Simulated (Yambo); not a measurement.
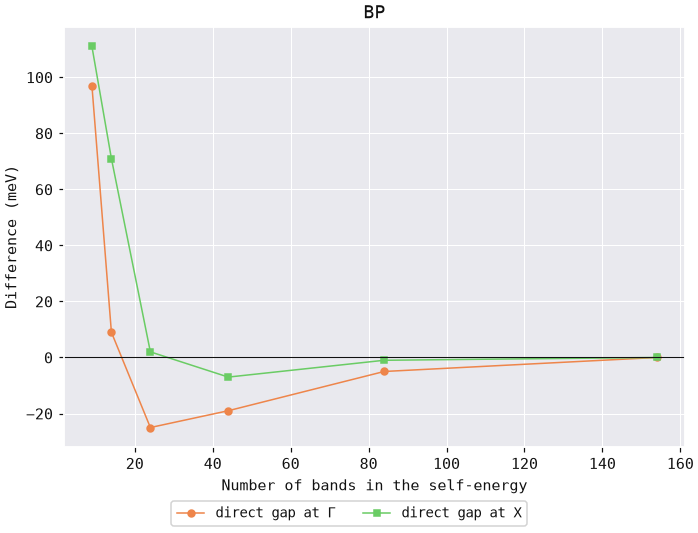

G0W0 gaps of zincblende BP, space group F-43m, 2 atoms in the primitive cell (cubic a = 4.538 Å) as the number of bands in the self-energy is raised, all else fixed. The plot shows differences from the last run. The smallest gap over the k points of the last run is less than these: 2.19 eV. Method: LDA, PseudoDojo 0.4.1 SR LDA standard, no spin polarisation, no spin-orbit coupling, 6×6×6 k mesh, 1034 eV cutoff, fixed occupations (Yambo 5.3.0); in the last run, G0W0 with frequency dependence of W plasmon pole, bands in the response 154, bands in the self-energy 154, cutoff of the response matrix 12 Ry and cutoff of exchange and Vxc 76 Ry.

**How well are these gaps converged with the number of bands in the self-energy?**

The direct gap at Γ starts +97 meV from the last run and still moves by 5 meV in the last step, from 84 to 154. The direct gap at X starts +111 meV from the last run and stays within 10 meV of it from 24 on. This holds at the response cutoff of these runs; a larger one needs more bands. The approach isn't monotonic.

```csv
number of bands in the self-energy,direct gap at Γ (eV),direct gap at X (eV)
9,4.393,6.548
14,4.305,6.508
24,4.271,6.439
44,4.277,6.430
84,4.291,6.436
154,4.296,6.437
```

The settings that aren't varied aren't converged either.

Timing: 6 timed runs behind this (inputs of 2 atoms) needed 8.6 s to 6.4 min of wall time each (median 24 s), on one thread of Arm Neoverse V1. The hosts were shared with other jobs. The ground-state runs before Yambo's aren't counted.
